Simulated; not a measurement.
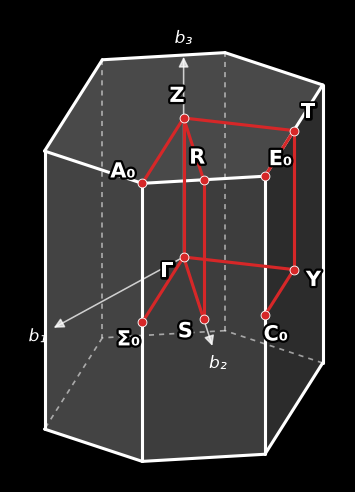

The first Brillouin zone and its special points. Crystal: BaSn, the end point of a relaxation with the program, DFT PBE, scalar-relativistic, plane waves, PAW. Symmetry computed with spglib at a tolerance of 0.002 Å; standard conventional cell.

Space group No. 63, Cmcm; a = 5.361 Å, b = 12.717 Å, c = 4.725 Å, α = 90.00°, β = 90.00°, γ = 90.00°.

Labels and path follow the convention of Hinuma et al. (2017), as computed by seekpath; the arrows show the directions of the reciprocal primitive vectors b₁, b₂, b₃, in which coordinates are given; lengths include the factor 2π.

**List the special points with their coordinates and distances from Γ.**

```json
{"point": "Γ", "k₁": "0", "k₂": "0", "k₃": "0", "length of k (1/Å)": "0.000"}
{"point": "Y", "k₁": "−1/2", "k₂": "1/2", "k₃": "0", "length of k (1/Å)": "0.494"}
{"point": "T", "k₁": "−1/2", "k₂": "1/2", "k₃": "1/2", "length of k (1/Å)": "0.828"}
{"point": "Z", "k₁": "0", "k₂": "0", "k₃": "1/2", "length of k (1/Å)": "0.665"}
{"point": "S", "k₁": "0", "k₂": "1/2", "k₃": "0", "length of k (1/Å)": "0.636"}
{"point": "R", "k₁": "0", "k₂": "1/2", "k₃": "1/2", "length of k (1/Å)": "0.920"}
{"point": "Σ₀", "k₁": "0.294", "k₂": "0.294", "k₃": "0", "length of k (1/Å)": "0.690"}
{"point": "C₀", "k₁": "−0.294", "k₂": "0.706", "k₃": "0", "length of k (1/Å)": "0.690"}
{"point": "A₀", "k₁": "0.294", "k₂": "0.294", "k₃": "1/2", "length of k (1/Å)": "0.958"}
{"point": "E₀", "k₁": "−0.294", "k₂": "0.706", "k₃": "1/2", "length of k (1/Å)": "0.958"}
```

**What is the zone's volume?**

(2π)³ over the primitive cell's volume of 161.05 Å³: 1.54 Å⁻³.

Cost: the PBE cell relaxation behind this (4 atoms in its input) needed 3.9 min of wall time on one thread (processor not recorded). The program was a development build.
